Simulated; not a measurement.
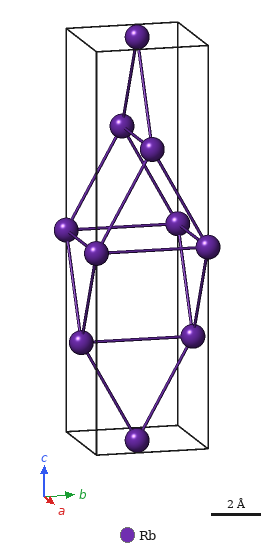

This is a symmetric starting cell of Rb. Style: ball-and-stick. Shown: the conventional cell (2 times the calculation's cell), slightly off an axis. Lengths and directions refer to the drawn axes.

These are results of an electronic-structure code, DFT PBEsol, scalar-relativistic, plane waves, PAW, not measurements. Set-up: plane-wave cutoff 420 eV; k-point mesh 12 × 12 × 12; occupations gaussian; smearing width 0.1 eV; no spin polarisation.

The variant: The cell is strained by −4.8 % along c and +1.2 % across it (volume −2.5 %), the atoms keeping their fractional coordinates. No relaxation follows. The starting cell wasn't computed here and needn't be at equilibrium, so the pressure needn't be due to the change alone.

Input file:
```yaml
crystal:
  lattice:
    - [-2.4076310155, 2.4076310155, 8.0815524348]
    - [2.4076310155, -2.4076310155, 8.0815524348]
    - [2.4076310155, 2.4076310155, -8.0815524348]
  atoms:
    - { symbol: Rb, position: [0.25, 0.75, 0.5] }
    - { symbol: Rb, position: [0.5, 0.5, 0.0] }
basis:
  ecutwfc: 420
kpoints:
  mp_grid: { grid: [12, 12, 12] }
hamiltonian:
  xc: pbesol
scf:
  occupations: { method: gaussian, width: 0.1 }
output:
  forces: true
  stress: true
  eigenvalues: true
  populations: true
```

Run as
```bash
dft run input.yaml --threads 1 --pin off --max-ram 1331MiB --backend cpu --events-out ev --progress --plain --runs-dir out
```

What does the calculation give for the changed structure?

Answer. The pressure is −0.1 GPa (not all of it need come from the change, since the unchanged cell can be under pressure at this level too). The principal stresses (compression positive) are 0.2 GPa along c and −0.2 GPa across it. All forces vanish by symmetry. Some distances before and after: Rb–Rb 4.866 → 4.704 Å, Rb–Rb 4.758 → 4.815 Å. The space group stays I4_1/amd (No. 141).

The changed structure in the same view:

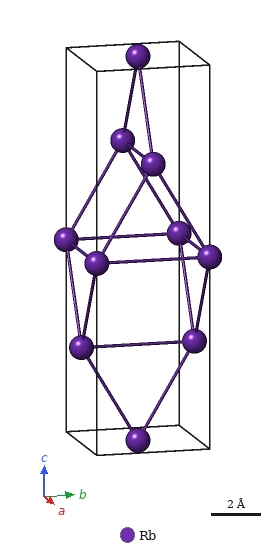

Time and hardware: the PBEsol single point behind this (2 atoms in its input) took 39 s (wall time) on one thread (processor not recorded). The program was a development build.
